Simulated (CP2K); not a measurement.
**Run report: TiO$_{2}$, geometry relaxation (part 3 of 5)**

The same run, continued: TiO$_{2}$ (I4₁/amd, 6 atoms in the cell); DFT, PBE, Gaussian and plane waves, basis SZV-MOLOPT-SR-GTH, GTH potentials (CP2K 2026.2); 5×5×5 k-mesh. The structure derives from an entry of the Crystallography Open Database. The geometry comes from this level: r2SCAN.

Geometry of the input (Å; fractional positions):
```
5.4860  0.0000  0.0000
2.8846  4.6665  0.0000
-4.1853  -2.3332  2.6713
Ti -0.0000  -0.0000  0.0000
Ti 0.7500  0.2500  0.5000
O  0.2073  0.2073  -0.0000
O  0.9573  0.4573  0.5000
O  0.5427  0.0427  0.5000
O  0.7927  0.7927  0.0000
```

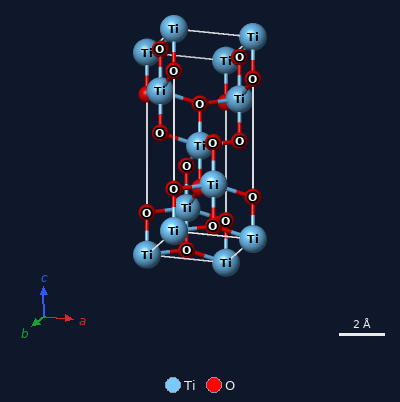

*The starting structure (ball-and-stick view of the cell 2 times as large as that of the calculation, set on its symmetry axes, seen at an oblique angle).*

Log, continued
```
 OPT| **************************************************************************
 OPT| Step number                                                             16
 OPT| Optimization method                                                   BFGS
 OPT| Total energy [hartree]                                     -180.7350772021
 OPT| Internal pressure [bar]                                     922.1020584444
 OPT| Effective energy change [hartree]                            -0.0008091064
 OPT| Predicted energy change [hartree]                            -0.0000232862
 OPT| Scaling factor                                                0.9409249009
 OPT| Step size                                                     0.0195724868
 OPT| Trust radius                                                  0.4724315332
 OPT| Decrease in energy                                                      NO
 OPT| Used time [s]                                                       29.457
 OPT|
 OPT| Maximum step size                                             0.0195724868
 OPT| Convergence limit for maximum step size                       0.0030000000
 OPT| Maximum step size is converged                                          NO
 OPT|
 OPT| RMS step size                                                 0.0058540001
 OPT| Convergence limit for RMS step size                           0.0015000000
 OPT| RMS step size is converged                                              NO
 OPT|
 OPT| Maximum gradient                                              0.0003530774
 OPT| Convergence limit for maximum gradient                        0.0003000000
 OPT| Maximum gradient is converged                                           NO
 OPT|
 OPT| RMS gradient                                                  0.0001027611
 OPT| Convergence limit for RMS gradient                            0.0003000000
 OPT| RMS gradient is converged                                              YES
 OPT|
 OPT| Pressure deviation [bar]                                    922.1020584444
 OPT| Pressure tolerance [bar]                                    300.0000000000
 OPT| Pressure is converged                                                   NO
 OPT| **************************************************************************
 OPT| Estimated peak process memory after this step [MiB]                    405

 --------------------------
 OPTIMIZATION STEP:     17
 --------------------------

 CELL| Volume [angstrom^3]:                                            71.373854
 CELL| Vector a [angstrom]:       5.735     0.000     0.000   |a| =     5.735291
 CELL| Vector b [angstrom]:       3.168     4.785     0.000   |b| =     5.738168
 CELL| Vector c [angstrom]:      -4.187    -2.334     2.601   |c| =     5.453416
 CELL| Angle (b,c), alpha [degree]:                                   141.320412
 CELL| Angle (a,c), beta  [degree]:                                   140.147283
 CELL| Angle (a,b), gamma [degree]:                                    56.493806
 CELL| Numerically orthorhombic:                                              NO
 CELL| Periodicity                                                           XYZ

 Extrapolation method: initial_guess

 Number of electrons:                                                         48
 Number of occupied orbitals:                                                 24
 Number of molecular orbitals:                                                36

 Number of orbital functions:                                                 36
 Number of independent orbital functions:                                     36

 SCF WAVEFUNCTION OPTIMIZATION

  ------------------------------------------------------------------------------
     1 Broy./Diag. 0.30E+00    1.2     1.97069024      -180.8903398992 -1.81E+02
     2 Broy./Diag. 0.30E+00    1.9     0.31786542      -178.4137138548  2.48E+00
     3 Broy./Diag. 0.30E+00    2.0     0.05610135      -180.0144272621 -1.60E+00
     4 Broy./Diag. 0.30E+00    2.0     0.07969750      -180.4838795746 -4.69E-01
     5 Broy./Diag. 0.30E+00    2.0     0.07080452      -180.6816137009 -1.98E-01
     6 Broy./Diag. 0.30E+00    1.9     0.01618764      -180.7440145291 -6.24E-02
     7 Broy./Diag. 0.30E+00    2.0     0.00470326      -180.7391541173  4.86E-03
     8 Broy./Diag. 0.30E+00    1.9     0.00087306      -180.7350187186  4.14E-03
     9 Broy./Diag. 0.30E+00    1.9     0.00004046      -180.7346848340  3.34E-04
    10 Broy./Diag. 0.30E+00    1.9     0.00001765      -180.7344252402  2.60E-04
    11 Broy./Diag. 0.30E+00    1.9     0.00000817      -180.7344841812 -5.89E-05
    12 Broy./Diag. 0.30E+00    1.9     0.00000265      -180.7346162101 -1.32E-04
    13 Broy./Diag. 0.30E+00    2.1     0.00000223      -180.7347059766 -8.98E-05
    14 Broy./Diag. 0.30E+00    2.0     0.00000023      -180.7347280516 -2.21E-05

  *** SCF run converged in    14 steps ***

  Electronic density on regular grids:        -47.9999999736        0.0000000264
  Core density on regular grids:               47.9999999986       -0.0000000014
  Total charge density on r-space grids:        0.0000000250
  Total charge density g-space grids:           0.0000000250

  Overlap energy of the core charge distribution:               0.00000000000016
  Self energy of the core charge distribution:               -379.90298629198736
  Core Hamiltonian energy:                                    103.35910406477386
  Hartree energy:                                             124.80379727669205
  Exchange-correlation energy:                                -28.99464310110734
  Electronic entropic energy:                                  -0.00000000000000
  Fermi energy:                                                 0.24895300383363

  Total energy:                                              -180.73472805162862
  Total energy (extrapolated to T->0):                       -180.73472805162862

 ENERGY| Total FORCE_EVAL ( QS ) energy [hartree]           -180.734744935804343

 FORCES| Atomic forces [hartree/bohr]
 FORCES|   Atom     x               y               z               |f|
 FORCES|      1  1.45100238E-02  2.37478853E-03 -3.28888007E-03   1.50664244E-02
 FORCES|      2 -1.45100236E-02 -2.37478783E-03  3.28888048E-03   1.50664241E-02
 FORCES|      3 -5.88977540E-03  9.68916259E-03 -4.65968069E-03   1.22589539E-02
 FORCES|      4  4.45165447E-03 -8.49789914E-03 -3.06888053E-03   1.00722165E-02
 FORCES|      5  5.88977198E-03 -9.68916538E-03  4.65968130E-03   1.22589547E-02
 FORCES|      6 -4.45165316E-03  8.49790023E-03  3.06887974E-03   1.00722166E-02
 FORCES| Sum    -1.85514007E-09 -9.99254200E-10  2.33307212E-10
 FORCES| Total atomic force                                       2.12002026E-09

 STRESS| Analytical stress tensor [bar]
 STRESS|                        x                   y                   z
 STRESS|      x       -2.23762668532E+04   5.28493530861E+03  -1.14970765097E+05
 STRESS|      y        5.28493530861E+03  -3.09610427203E+04   6.91748900796E+03
 STRESS|      z       -1.14970765097E+05   6.91748900796E+03   2.85185405088E+04
 STRESS| 1/3 Trace                                            -8.27292302153E+03
 STRESS| Determinant                                           4.20876955884E+14

 STRESS| Eigenvectors and eigenvalues of the analytical stress tensor [bar]
 STRESS|                        1                   2                   3
 STRESS| Eigenvalues  -1.15527081303E+05  -3.01448611364E+04   1.20853173375E+05
 STRESS|      x           0.775361107860      0.086170454920     -0.625611544904
 STRESS|      y          -0.099469289453      0.994945446072      0.013762986489
 STRESS|      z           0.623635320418      0.051557851394      0.780013317249

 SPGR STRESS| Symmetrized stress tensor [GPa]
 SPGR STRESS|                        x                   y                   z
 SPGR STRESS|      x        1.82482756426E-02  -1.98181596522E-02   5.12938372451E-03
 SPGR STRESS|      y       -1.98181596522E-02   4.42081088064E-02   1.12960764434E-03
 SPGR STRESS|      z        5.12938372451E-03   1.12960764434E-03   5.03633293929E-02
 SPGR STRESS| 1/3 Trace                                             3.76065712806E-02
 SPGR STRESS| Determinant                                           1.94324335089E-05

 SPGR STRESS| Eigenvectors and eigenvalues of the symmetrized stress tensor [GPa]
 SPGR STRESS|                        1                   2                   3
 SPGR STRESS| Eigenvalues   6.94980532063E-03   5.04859828227E-02   5.53839256986E-02
 SPGR STRESS|      x           0.875491296964     -0.048713330569     -0.480772295755
 SPGR STRESS|      y           0.469191098594      0.323794910825      0.821593919600
 SPGR STRESS|      z          -0.115649046432      0.944872407867     -0.306335487514

 OPT| **************************************************************************
 OPT| Step number                                                             17
 OPT| Optimization method                                                   BFGS
 OPT| Total energy [hartree]                                     -180.7347449358
 OPT| Internal pressure [bar]                                     376.0657128064
 OPT| Effective energy change [hartree]                             0.0003322663
 OPT| Predicted energy change [hartree]                            -0.0000009052
 OPT| Scaling factor                                                0.9409249009
 OPT| Step size                                                     0.0082320473
 OPT| Trust radius                                                  0.4724315332
 OPT| Decrease in energy                                                      NO
 OPT| Used time [s]                                                       30.133
 OPT|
 OPT| Maximum step size                                             0.0082320473
 OPT| Convergence limit for maximum step size                       0.0030000000
 OPT| Maximum step size is converged                                          NO
 OPT|
 OPT| RMS step size                                                 0.0025148954
 OPT| Convergence limit for RMS step size                           0.0015000000
 OPT| RMS step size is converged                                              NO
 OPT|
 OPT| Maximum gradient                                              0.0001677486
 OPT| Convergence limit for maximum gradient                        0.0003000000
 OPT| Maximum gradient is converged                                          YES
 OPT|
 OPT| RMS gradient                                                  0.0000466916
 OPT| Convergence limit for RMS gradient                            0.0003000000
 OPT| RMS gradient is converged                                              YES
 OPT|
 OPT| Pressure deviation [bar]                                    376.0657128064
 OPT| Pressure tolerance [bar]                                    300.0000000000
 OPT| Pressure is converged                                                   NO
 OPT| **************************************************************************
 OPT| Estimated peak process memory after this step [MiB]                    405

 --------------------------
 OPTIMIZATION STEP:     18
 --------------------------

 CELL| Volume [angstrom^3]:                                            71.375654
 CELL| Vector a [angstrom]:       5.735     0.000     0.000   |a| =     5.734629
 CELL| Vector b [angstrom]:       3.167     4.784     0.000   |b| =     5.737486
 CELL| Vector c [angstrom]:      -4.187    -2.334     2.601   |c| =     5.453643
 CELL| Angle (b,c), alpha [degree]:                                   141.313307
 CELL| Angle (a,c), beta  [degree]:                                   140.144335
 CELL| Angle (a,b), gamma [degree]:                                    56.500046
 CELL| Numerically orthorhombic:                                              NO
 CELL| Periodicity                                                           XYZ

 Extrapolation method: initial_guess

 Number of electrons:                                                         48
 Number of occupied orbitals:                                                 24
 Number of molecular orbitals:                                                36

 Number of orbital functions:                                                 36
 Number of independent orbital functions:                                     36

 SCF WAVEFUNCTION OPTIMIZATION

  ------------------------------------------------------------------------------
     1 Broy./Diag. 0.30E+00    1.2     1.97068478      -180.8902450645 -1.81E+02
     2 Broy./Diag. 0.30E+00    1.8     0.31781943      -178.4142967080  2.48E+00
     3 Broy./Diag. 0.30E+00    1.9     0.05609640      -180.0148586735 -1.60E+00
     4 Broy./Diag. 0.30E+00    2.0     0.07975711      -180.4842822887 -4.69E-01
     5 Broy./Diag. 0.30E+00    1.9     0.07080910      -180.6817127948 -1.97E-01
     6 Broy./Diag. 0.30E+00    1.9     0.01612836      -180.7440753076 -6.24E-02
     7 Broy./Diag. 0.30E+00    1.9     0.00469822      -180.7392038159  4.87E-03
     8 Broy./Diag. 0.30E+00    1.9     0.00087515      -180.7350811351  4.12E-03
     9 Broy./Diag. 0.30E+00    1.9     0.00004018      -180.7347503213  3.31E-04
    10 Broy./Diag. 0.30E+00    1.9     0.00001763      -180.7344914265  2.59E-04
    11 Broy./Diag. 0.30E+00    1.9     0.00000816      -180.7345506362 -5.92E-05
    12 Broy./Diag. 0.30E+00    2.2     0.00000264      -180.7346824567 -1.32E-04
    13 Broy./Diag. 0.30E+00    2.0     0.00000223      -180.7347725058 -9.00E-05
    14 Broy./Diag. 0.30E+00    1.9     0.00000023      -180.7347945985 -2.21E-05

  *** SCF run converged in    14 steps ***

  Electronic density on regular grids:        -47.9999999736        0.0000000264
  Core density on regular grids:               47.9999999986       -0.0000000014
  Total charge density on r-space grids:        0.0000000250
  Total charge density g-space grids:           0.0000000250

  Overlap energy of the core charge distribution:               0.00000000000016
  Self energy of the core charge distribution:               -379.90298629198736
  Core Hamiltonian energy:                                    103.35832232665051
  Hartree energy:                                             124.80434929350406
  Exchange-correlation energy:                                -28.99447992668568
  Electronic entropic energy:                                  -0.00000000000000
  Fermi energy:                                                 0.24891557704992

  Total energy:                                              -180.73479459851828
  Total energy (extrapolated to T->0):                       -180.73479459851828

 ENERGY| Total FORCE_EVAL ( QS ) energy [hartree]           -180.734811422391630

 FORCES| Atomic forces [hartree/bohr]
 FORCES|   Atom     x               y               z               |f|
 FORCES|      1  1.44547953E-02  2.37175236E-03 -3.26562482E-03   1.50076854E-02
 FORCES|      2 -1.44547950E-02 -2.37175183E-03  3.26562518E-03   1.50076852E-02
 FORCES|      3 -5.91093502E-03  9.63376884E-03 -4.65294696E-03   1.22228708E-02
 FORCES|      4  4.39910960E-03 -8.49612442E-03 -3.07319006E-03   1.00489200E-02
 FORCES|      5  5.91093465E-03 -9.63376992E-03  4.65294723E-03   1.22228716E-02
 FORCES|      6 -4.39911093E-03  8.49612419E-03  3.07318961E-03   1.00489202E-02
 FORCES| Sum    -1.44094951E-09 -7.80181170E-10  1.81656737E-10
 FORCES| Total atomic force                                       1.64864105E-09

 STRESS| Analytical stress tensor [bar]
 STRESS|                        x                   y                   z
 STRESS|      x       -2.24427421315E+04   5.29821520215E+03  -1.14619640621E+05
 STRESS|      y        5.29821520215E+03  -3.10265216622E+04   6.84158379512E+03
 STRESS|      z       -1.14619640621E+05   6.84158379512E+03   2.81507533011E+04
 STRESS| 1/3 Trace                                            -8.43950349755E+03
 STRESS| Determinant                                           4.19168647818E+14

 STRESS| Eigenvectors and eigenvalues of the analytical stress tensor [bar]
 STRESS|                        1                   2                   3
 STRESS| Eigenvalues  -1.15363817288E+05  -3.02135692391E+04   1.20258876035E+05
 STRESS|      x           0.775202089977      0.085768937096     -0.625863730475
 STRESS|      y          -0.099308008365      0.994967221925      0.013347163330
 STRESS|      z           0.623858669226      0.051806531673      0.779818212218

 SPGR STRESS| Symmetrized stress tensor [GPa]
 SPGR STRESS|                        x                   y                   z
 SPGR STRESS|      x       -1.37413614489E-03  -1.64401267035E-02   2.71097977698E-03
 SPGR STRESS|      y       -1.64401267035E-02   2.02362009615E-02   5.97652442848E-04
 SPGR STRESS|      z        2.71097977698E-03   5.97652442848E-04   2.67010433778E-02
 SPGR STRESS| 1/3 Trace                                             1.51877027315E-02
 SPGR STRESS| Determinant                                          -8.16068885435E-06

 SPGR STRESS| Eigenvectors and eigenvalues of the symmetrized stress tensor [GPa]
 SPGR STRESS|                        1                   2                   3
 SPGR STRESS| Eigenvalues  -1.04340402984E-02   2.66574903577E-02   2.93396581351E-02
 SPGR STRESS|      x           0.878511239725     -0.080009200238     -0.470974022164
 SPGR STRESS|      y           0.472305020748      0.293506003291      0.831133078038
 SPGR STRESS|      z          -0.071735410034      0.952603146074     -0.295637069796
```

Cost: the PBE relaxation behind this (6 atoms in its input) took 9.4 min (wall time) on 2 threads of Arm Neoverse N1. Launch command: `cp2k.psmp -i run.inp`. The host was shared, so the time is rough.
